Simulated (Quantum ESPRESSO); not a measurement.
**Electronic-structure run of SiC**

- system: SiC (2 atoms in the cell)
- method: Kohn-Sham DFT of a periodic cell, SCAN, SG15 PBE 1.2, no spin polarisation (Quantum ESPRESSO 7.5)

The structure derives from an entry of the Crystallography Open Database.

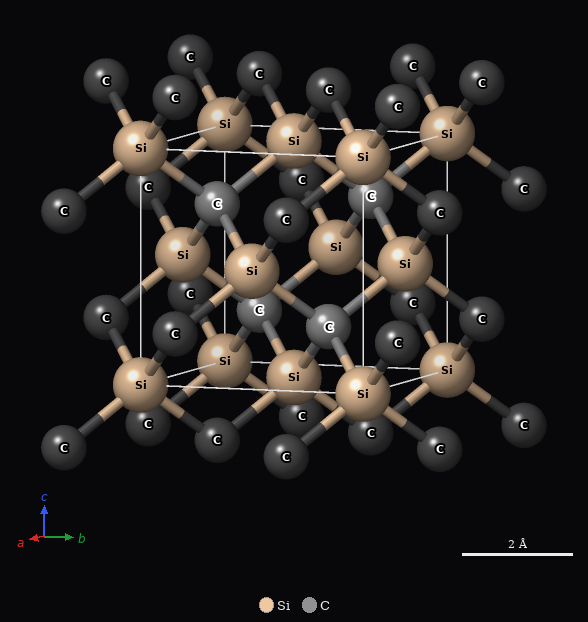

Fig. 1: The structure (ball-and-stick view of the cell 4 times as large as that of the calculation, set on its symmetry axes, seen slightly off an axis; neighbours outside the cell are drawn fainter). Near neighbours in the crystal (not all of them lie inside the picture): Si has 4 C at 1.89 Å; C has 4 Si at 1.89 Å.

Key numbers:

```json
{"quantity": "outcome", "value": "converged"}
{"quantity": "space group (tolerance 0.01 Å)", "value": "F-43m (216)"}
{"quantity": "electrons treated", "value": "8"}
{"quantity": "free energy", "value": "−262.7421 eV"}
{"quantity": "Fermi energy of the self-consistent step", "value": "10.219 eV"}
{"quantity": "gap on the k-point mesh", "value": "1.69 eV"}
{"quantity": "gap on the band path", "value": "1.69 eV"}
{"quantity": "pressure", "value": "1.24 GPa"}
{"quantity": "largest force (length of the vector)", "value": "under 0.001 eV/Å"}
{"quantity": "hardware", "value": "2 threads of Arm Neoverse V1, 24 GiB of memory available, shared host"}
{"quantity": "wall time", "value": "2.7 min (CPU time 5.4 min)"}
{"quantity": "peak memory", "value": "0.2 GiB"}
```

Notes:

Further notes kept with the run: potentials made for another functional. Notes on the run: SCF correction compared to forces is large. Points of doubt noted for this run: potentials made for another functional.

Input:
```
&CONTROL
  calculation = 'scf'
  prefix = 'pwscf'
  outdir = './tmp'
  pseudo_dir = './pseudo'
  tprnfor = .true.
  tstress = .true.
  disk_io = 'low'
/
&SYSTEM
  ibrav = 0
  nat = 2
  ntyp = 2
  ecutwfc = 88
  nbnd = 9
  input_dft = 'scan'
  occupations = 'smearing'
  smearing = 'fd'
  degauss = 0.00367493
  nosym = .true.
/
&ELECTRONS
  conv_thr = 1d-08
  electron_maxstep = 120
  mixing_beta = 0.5
/
ATOMIC_SPECIES
Si    28.0850 Si_ONCV_PBE-1.2.upf
C     12.0110 C_ONCV_PBE-1.2.upf
CELL_PARAMETERS angstrom
   0.0000000000    2.1790000000    2.1790000000
   2.1790000000    0.0000000000    2.1790000000
   2.1790000000    2.1790000000    0.0000000000
ATOMIC_POSITIONS crystal
Si     0.0000000000    0.0000000000    0.0000000000
C      0.7500000000    0.7500000000    0.7500000000
K_POINTS automatic
8 8 8 0 0 0
```

File bands.in:
```
&CONTROL
  calculation = 'bands'
  prefix = 'pwscf'
  outdir = './tmp'
  pseudo_dir = './pseudo'
  disk_io = 'low'
  verbosity = 'high'
/
&SYSTEM
  ibrav = 0
  nat = 2
  ntyp = 2
  ecutwfc = 88
  nbnd = 9
  input_dft = 'scan'
  occupations = 'smearing'
  smearing = 'fd'
  degauss = 0.00367493
  nosym = .true.
/
&ELECTRONS
  conv_thr = 1d-08
  electron_maxstep = 120
  mixing_beta = 0.5
  diago_full_acc = .true.
  startingwfc = 'random'
/
ATOMIC_SPECIES
Si    28.0850 Si_ONCV_PBE-1.2.upf
C     12.0110 C_ONCV_PBE-1.2.upf
CELL_PARAMETERS angstrom
   0.0000000000    2.1790000000    2.1790000000
   2.1790000000    0.0000000000    2.1790000000
   2.1790000000    2.1790000000    0.0000000000
ATOMIC_POSITIONS crystal
Si     0.0000000000    0.0000000000    0.0000000000
C      0.7500000000    0.7500000000    0.7500000000
K_POINTS crystal
60
 0.0000000000  0.0000000000  0.0000000000 1
 0.0625000000  0.0000000000  0.0625000000 1
 0.1250000000  0.0000000000  0.1250000000 1
 0.1875000000  0.0000000000  0.1875000000 1
 0.2500000000  0.0000000000  0.2500000000 1
 0.3125000000  0.0000000000  0.3125000000 1
 0.3750000000  0.0000000000  0.3750000000 1
 0.4375000000  0.0000000000  0.4375000000 1
 0.5000000000  0.0000000000  0.5000000000 1
 0.5000000000  0.0625000000  0.5625000000 1
 0.5000000000  0.1250000000  0.6250000000 1
 0.5000000000  0.1875000000  0.6875000000 1
 0.5000000000  0.2500000000  0.7500000000 1
 0.4375000000  0.3125000000  0.7500000000 1
 0.3750000000  0.3750000000  0.7500000000 1
 0.3375000000  0.3375000000  0.6750000000 1
 0.3000000000  0.3000000000  0.6000000000 1
 0.2625000000  0.2625000000  0.5250000000 1
 0.2250000000  0.2250000000  0.4500000000 1
 0.1875000000  0.1875000000  0.3750000000 1
 0.1500000000  0.1500000000  0.3000000000 1
 0.1125000000  0.1125000000  0.2250000000 1
 0.0750000000  0.0750000000  0.1500000000 1
 0.0375000000  0.0375000000  0.0750000000 1
 0.0000000000  0.0000000000  0.0000000000 1
 0.0625000000  0.0625000000  0.0625000000 1
 0.1250000000  0.1250000000  0.1250000000 1
 0.1875000000  0.1875000000  0.1875000000 1
 0.2500000000  0.2500000000  0.2500000000 1
 0.3125000000  0.3125000000  0.3125000000 1
 0.3750000000  0.3750000000  0.3750000000 1
 0.4375000000  0.4375000000  0.4375000000 1
 0.5000000000  0.5000000000  0.5000000000 1
 0.5250000000  0.4500000000  0.5250000000 1
 0.5500000000  0.4000000000  0.5500000000 1
 0.5750000000  0.3500000000  0.5750000000 1
 0.6000000000  0.3000000000  0.6000000000 1
 0.6250000000  0.2500000000  0.6250000000 1
 0.5833333333  0.2500000000  0.6666666667 1
 0.5416666667  0.2500000000  0.7083333333 1
 0.5000000000  0.2500000000  0.7500000000 1
 0.5000000000  0.2857142857  0.7142857143 1
 0.5000000000  0.3214285714  0.6785714286 1
 0.5000000000  0.3571428571  0.6428571429 1
 0.5000000000  0.3928571429  0.6071428571 1
 0.5000000000  0.4285714286  0.5714285714 1
 0.5000000000  0.4642857143  0.5357142857 1
 0.5000000000  0.5000000000  0.5000000000 1
 0.4821428571  0.4821428571  0.5357142857 1
 0.4642857143  0.4642857143  0.5714285714 1
 0.4464285714  0.4464285714  0.6071428571 1
 0.4285714286  0.4285714286  0.6428571429 1
 0.4107142857  0.4107142857  0.6785714286 1
 0.3928571429  0.3928571429  0.7142857143 1
 0.3750000000  0.3750000000  0.7500000000 1
 0.6250000000  0.2500000000  0.6250000000 1
 0.5937500000  0.1875000000  0.5937500000 1
 0.5625000000  0.1250000000  0.5625000000 1
 0.5312500000  0.0625000000  0.5312500000 1
 0.5000000000  0.0000000000  0.5000000000 1
```

Launch command:
```bash
OMP_NUM_THREADS=1 mpirun -n 2 pw.x -nk 2 -in pw.in > pw.out
OMP_NUM_THREADS=1 mpirun -n 2 pw.x -nk 2 -in bands.in > bands.out
```

The program's output:
```
This program is part of the open-source Quantum ESPRESSO suite
     for quantum simulation of materials; please cite
         "P. Giannozzi et al., J. Phys.:Condens. Matter 21 395502 (2009);
         "P. Giannozzi et al., J. Phys.:Condens. Matter 29 465901 (2017);
         "P. Giannozzi et al., J. Chem. Phys. 152 154105 (2020);
          URL
     in publications or presentations arising from this work. More details at

     IMPORTANT: XC functional enforced from input :
     Exchange-correlation= SCAN
                           (   0   0   0   0   0 263 267)
     Any further DFT definition will be discarded
     Please, verify this is what you really want

     K-points division:     npool     =       2
     Subspace diagonalization in iterative solution of the eigenvalue problem:
     a serial algorithm will be used

     G-vector sticks info
     --------------------
     sticks:   dense  smooth     PW     G-vecs:    dense   smooth      PW
     Sum         823     823    253                15593    15593    2733

     Using Slab Decomposition

     bravais-lattice index     =            0
     lattice parameter (alat)  =       5.8233  a.u.
     unit-cell volume          =     139.6363 (a.u.)^3
     number of atoms/cell      =            2
     number of atomic types    =            2
     number of electrons       =         8.00
     number of Kohn-Sham states=            9
     kinetic-energy cutoff     =      88.0000  Ry
     charge density cutoff     =     352.0000  Ry
     scf convergence threshold =      1.0E-08
     mixing beta               =       0.5000
     number of iterations used =            8  plain     mixing
     Exchange-correlation= SCAN
                           (   0   0   0   0   0 263 267)

     celldm(1)=   5.823326  celldm(2)=   0.000000  celldm(3)=   0.000000
     celldm(4)=   0.000000  celldm(5)=   0.000000  celldm(6)=   0.000000

     crystal axes: (cart. coord. in units of alat)
               a(1) = (   0.000000   0.707107   0.707107 )
               a(2) = (   0.707107   0.000000   0.707107 )
               a(3) = (   0.707107   0.707107   0.000000 )

     reciprocal axes: (cart. coord. in units 2 pi/alat)
               b(1) = ( -0.707107  0.707107  0.707107 )
               b(2) = (  0.707107 -0.707107  0.707107 )
               b(3) = (  0.707107  0.707107 -0.707107 )

     PseudoPot. # 1 for Si read from file:
     Si_ONCV_PBE-1.2.upf
     Pseudo is Norm-conserving, Zval =  4.0
     Generated using ONCVPSP code by D. R. Hamann
     Using radial grid of  602 points,  4 beta functions with:
                l(1) =   0
                l(2) =   0
                l(3) =   1
                l(4) =   1

     PseudoPot. # 2 for C  read from file:
     C_ONCV_PBE-1.2.upf
     Pseudo is Norm-conserving, Zval =  4.0
     Generated using ONCVPSP code by D. R. Hamann
     Using radial grid of  602 points,  4 beta functions with:
                l(1) =   0
                l(2) =   0
                l(3) =   1
                l(4) =   1

     atomic species   valence    mass     pseudopotential
     Si                4.00    28.08500     Si( 1.00)
     C                 4.00    12.01100     C ( 1.00)

     No symmetry found

   Cartesian axes

     site n.     atom                  positions (alat units)
         1        Si     tau(   1) = (   0.0000000   0.0000000   0.0000000  )
         2        C      tau(   2) = (   1.0606602   1.0606602   1.0606602  )

     number of k points=   260  Fermi-Dirac smearing, width (Ry)=  0.0037

     Number of k-points >= 100: set verbosity='high' to print them.

     Dense  grid:    15593 G-vectors     FFT dimensions: (  36,  36,  36)

     WARNING: libxc functional with ID  263 depends
      on external parameters: check the user_guide of
      QE if you need to modify them or to check their
      default values.

     Initial potential from superposition of free atoms

     starting charge       7.9468, renormalised to       8.0000
     Starting wfcs are random

     Self-consistent Calculation

     iteration #  1     ecut=    88.00 Ry     beta= 0.50
     Davidson diagonalization with overlap
     ethr =  1.00E-02,  avg # of iterations =  8.3

     total energy              =     -19.23547605 Ry
     estimated scf accuracy    <       1.98201995 Ry

     iteration #  2     ecut=    88.00 Ry     beta= 0.50
     Davidson diagonalization with overlap
     ethr =  1.00E-02,  avg # of iterations =  1.0

     total energy              =     -19.30512631 Ry
     estimated scf accuracy    <       0.18144031 Ry

     iteration #  3     ecut=    88.00 Ry     beta= 0.50
     Davidson diagonalization with overlap
     ethr =  2.27E-03,  avg # of iterations =  1.0

     total energy              =     -19.31041803 Ry
     estimated scf accuracy    <       0.01979975 Ry

     iteration #  4     ecut=    88.00 Ry     beta= 0.50
     Davidson diagonalization with overlap
     ethr =  2.47E-04,  avg # of iterations =  1.0

     total energy              =     -19.31105556 Ry
     estimated scf accuracy    <       0.00006276 Ry

     iteration #  5     ecut=    88.00 Ry     beta= 0.50
     Davidson diagonalization with overlap
     ethr =  7.85E-07,  avg # of iterations =  6.1

     total energy              =     -19.31117808 Ry
     estimated scf accuracy    <       0.00009193 Ry

     iteration #  6     ecut=    88.00 Ry     beta= 0.50
     Davidson diagonalization with overlap
     ethr =  7.85E-07,  avg # of iterations =  1.0

     total energy              =     -19.31118705 Ry
     estimated scf accuracy    <       0.00000528 Ry

     iteration #  7     ecut=    88.00 Ry     beta= 0.50
     Davidson diagonalization with overlap
     ethr =  6.60E-08,  avg # of iterations =  2.0

     total energy              =     -19.31118840 Ry
     estimated scf accuracy    <       0.00000100 Ry

     iteration #  8     ecut=    88.00 Ry     beta= 0.50
     Davidson diagonalization with overlap
     ethr =  1.25E-08,  avg # of iterations =  1.9

     total energy              =     -19.31118855 Ry
     estimated scf accuracy    <       0.00000002 Ry

     iteration #  9     ecut=    88.00 Ry     beta= 0.50
     Davidson diagonalization with overlap
     ethr =  2.01E-10,  avg # of iterations =  2.9

     total energy              =     -19.31118857 Ry
     estimated scf accuracy    <       0.00000001 Ry

     iteration # 10     ecut=    88.00 Ry     beta= 0.50
     Davidson diagonalization with overlap
     ethr =  1.38E-10,  avg # of iterations =  1.0

     End of self-consistent calculation

     Number of k-points >= 100: set verbosity='high' to print the bands.

     the Fermi energy is    10.2187 ev

!    total energy              =     -19.31118857 Ry
     estimated scf accuracy    <          7.3E-10 Ry
     smearing contrib. (-TS)   =      -0.00000000 Ry
     internal energy E=F+TS    =     -19.31118857 Ry

     The total energy is F=E-TS. E is the sum of the following terms:
     one-electron contribution =       5.35378834 Ry
     hartree contribution      =       2.36556555 Ry
     xc contribution           =      -6.09932069 Ry
     ewald contribution        =     -20.93122177 Ry

     convergence has been achieved in  10 iterations

     Forces acting on atoms (cartesian axes, Ry/au):

     atom    1 type  1   force =     0.00000016    0.00000022   -0.00000028
     atom    2 type  2   force =    -0.00000016   -0.00000022    0.00000028

     Total force =     0.000001     Total SCF correction =     0.000000
     SCF correction compared to forces is large: reduce conv_thr to get better values

     Computing stress (Cartesian axis) and pressure

          total   stress  (Ry/bohr**3)                   (kbar)     P=       12.38
   0.00008414   0.00000000  -0.00000000           12.38        0.00       -0.00
   0.00000000   0.00008414   0.00000000            0.00       12.38        0.00
  -0.00000000   0.00000000   0.00008414           -0.00        0.00       12.38

=------------------------------------------------------------------------------=
   JOB DONE.
=------------------------------------------------------------------------------=
```

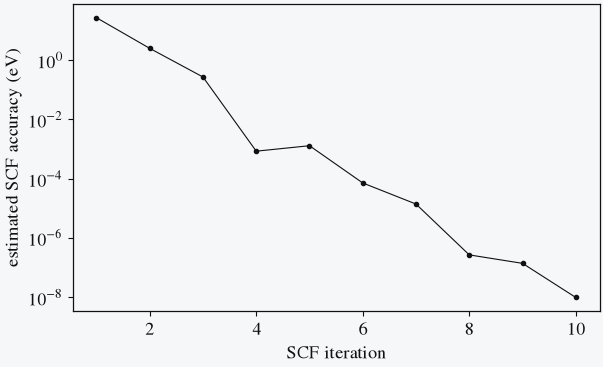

Fig. 2: Convergence of the self-consistent field: estimated SCF accuracy against the iteration. The field takes 10 iterations in all.
